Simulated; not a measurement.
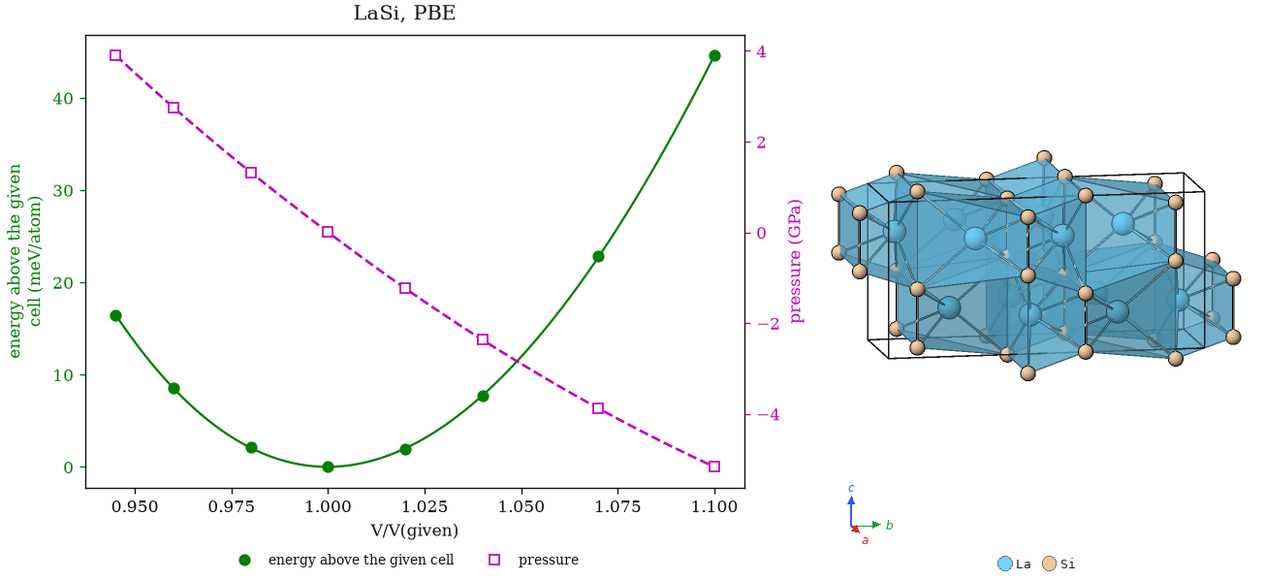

Plotted: energy above the given cell and pressure against V/V(given) for LaSi, space group Cmcm (No. 63). The conventional cell is drawn beside the plot.

Cell as given: a = 7.112 Å, b = 7.112 Å, c = 6.639 Å, α = 90.00°, β = 90.00°, γ = 142.38°; 8 atoms.

Method: plane-wave density functional theory, PAW datasets, Gaussian smearing 0.05 eV: equation of state, the given cell scaled in volume with shape and atoms relaxed at each volume (as far as symmetry leaves them free); third-order Birch-Murnaghan fit. Level: PBE, no spin polarisation.

- PAW set: soft_2
- wave cutoff: 420 eV
- k mesh: 8×8×4
- symmetry use: detected

V(given) is 25.62 Å³/atom.

Tabulate the plotted points.

```
V/V(given)  energy above the given cell (meV/atom)  pressure (GPa)
     0.945                                   16.46           3.903
     0.960                                    8.52           2.752
     0.980                                    2.09           1.322
     1.000                                    0.00           0.001
     1.020                                    1.97          -1.238
     1.040                                    7.75          -2.372
     1.070                                   22.81          -3.882
     1.100                                   44.59          -5.171
```

Wall times with 8 atoms in the input, where recorded: PBE fixed-volume relaxation (7 runs), 38 to 48 s each; PBE single point, 67 s. They ran on 4 threads of Arm Neoverse V1. Launch command: `dft run input.yaml --threads 4 --pin off --max-ram 8192MiB --backend cpu --events-out ev --progress --plain --runs-dir out`. The times give a sense of scale, and aren't a controlled comparison. The hosts were shared with other jobs. The program was a development build.
